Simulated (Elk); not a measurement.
# TaRu: 7 runs along one coordinate

System: TaRu (Cmmm, 2 atoms in the cell).
Method: Kohn-Sham DFT of a periodic cell, LDA, APW+lo converged, no spin polarisation (Elk 11.2.3 (patched build)).

The 7 runs differ only in the geometry, by an even scaling of the cell at fixed fractional positions. The structure derives from a Materials Project entry.

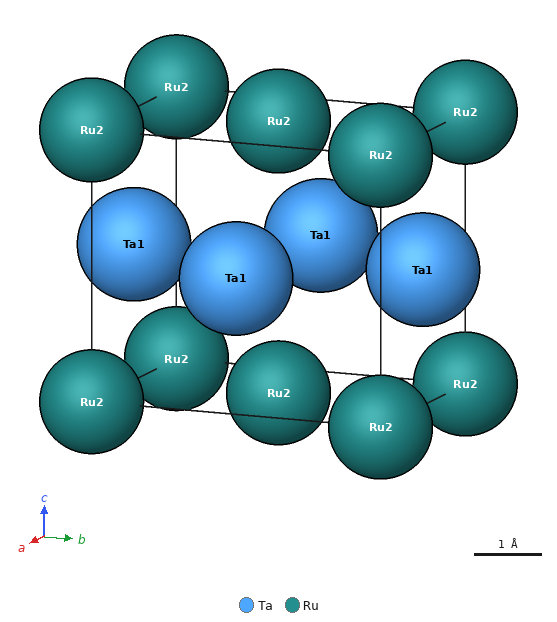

Figure 1. The structure of run 4 (spheres-only view of the cell 2 times as large as that of the calculation, set on its symmetry axes, seen slightly off an axis; atoms are numbered from 1 in the order of the input). An atom can appear more than once, as a periodic image.

**Input of run 4**
```
tasks
  0

xctype
  3

rgkmax
  10.0

gmaxvr
  20.0

lmaxapw
  10

lmaxo
  10

nrmtscf
  1.5

nxlo
  2

lorbcnd
  .true.

nempty
  8

epspot
  1e-06

epsengy
  1e-05

maxscl
  120

stype
  3

swidth
  0.001837466

tforce
  .true.

sppath
  './'

avec
  3.12583755672 -4.42500725986 0.00000000000
  3.12583755672 4.42500725986 0.00000000000
  0.00000000000 0.00000000000 7.86583948484

atoms
  2
  'Ta.in'
  1
  0.5000000000 0.5000000000 0.5000000000   0.000 0.000 0.000
  'Ru.in'
  1
  0.0000000000 0.0000000000 0.0000000000   0.000 0.000 0.000

ngridk
  10 10 7
```

Command:
```bash
OMP_NUM_THREADS=2 elk
```

Lattice vectors (Å) and fractional positions of run 4:
```
   1.654122   -2.341613    0.000000
   1.654122    2.341613    0.000000
   0.000000    0.000000    4.162423
Ta  0.500000  0.500000  0.500000
Ru  0.000000  0.000000  0.000000
```

Run 6 has the same physical settings and fractional positions; its lattice vectors (Å) are:
```
   1.675889   -2.372427    0.000000
   1.675889    2.372427    0.000000
   0.000000    0.000000    4.217198
```

**Results, with one run withheld**

```csv
run,volume per atom (Å³),"free energy per atom, from the lowest run given (meV)"
1,15.155,0.00
2,15.477,3.04
3,15.800,16.90
4,16.122,40.37
5,16.445,72.53
6,16.767,?
7,17.090,159.05
```

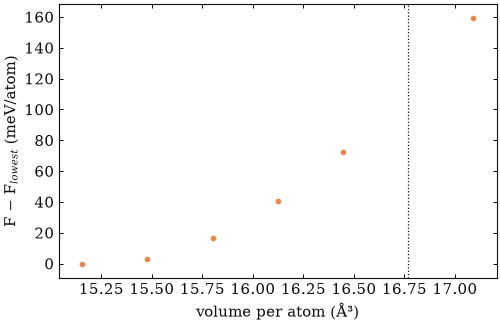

Figure 2. Free energy per atom of the runs given; the dotted line marks run 6.

What should run 6 give?

A cubic polynomial in V^(−2/3) (the Birch–Murnaghan form), fitted to the 6 runs given, misses them by under 0.01 meV per atom. With x = V^(−2/3) − 0.15753 Å⁻², it reads F = 29.95 − 11553 x + 1.0959e+06 x² + 1.2271e+06 x³ (meV per atom). At run 6 it gives 112.29 meV per atom, and the run itself gives 112.37. The fit has its minimum at 15.230 Å³ per atom, where V d²F/dV² gives 276 GPa. Cell shape and fractional positions are held, so this is the stiffness under even scaling; the relaxed bulk modulus wasn't computed.

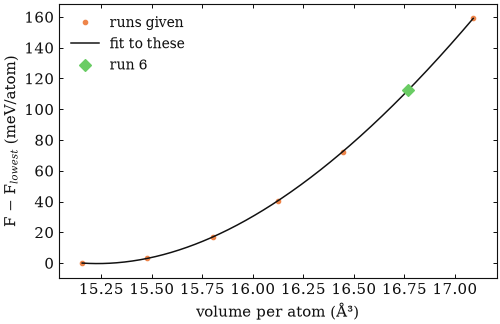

Figure 3. The fit and the withheld run.

**End of the output (run 6)**
```
[...]



Charges :
 core                        :    74.00000000
 valence                     :    43.00000000
 interstitial                :    4.541847672
 muffin-tins (core leakage)
  species : 1 (Ta)
   atom 1                    :    70.61915804     (  0.1936959023E-05)
  species : 2 (Ru)
   atom 1                    :    41.83899429     ( -0.4029533436E-06)
 total in muffin-tins        :    112.4581523
 total calculated charge     :    116.9999991
 total charge                :    117.0000000
 error                       :   0.8623019880E-06

┌──────────────────────────────┐
│ Self-consistent loop stopped │
└──────────────────────────────┘

Wrote STATE.OUT

Forces :
 species :    1 (Ta)
  atom :    1
   Hellmann-Feynman          :     0.00000000    0.00000000    0.00000000
   IBS                       :     0.00000000    0.00000000    0.00000000
   total force               :     0.00000000    0.00000000    0.00000000
   total magnitude           :     0.00000000
 species :    2 (Ru)
  atom :    1
   Hellmann-Feynman          :     0.00000000    0.00000000    0.00000000
   IBS                       :     0.00000000    0.00000000    0.00000000
   total force               :     0.00000000    0.00000000    0.00000000
   total magnitude           :     0.00000000
```

Notes: Spin–orbit coupling is left out, which matters for Ta.

Run times: 7 timed runs behind this (LDA equation of state; inputs of 2 atoms) needed 3.8 to 4.1 min of wall time each (median 3.9 min), on 2 threads of Arm Neoverse V1. The hosts were shared, so the times are rough.
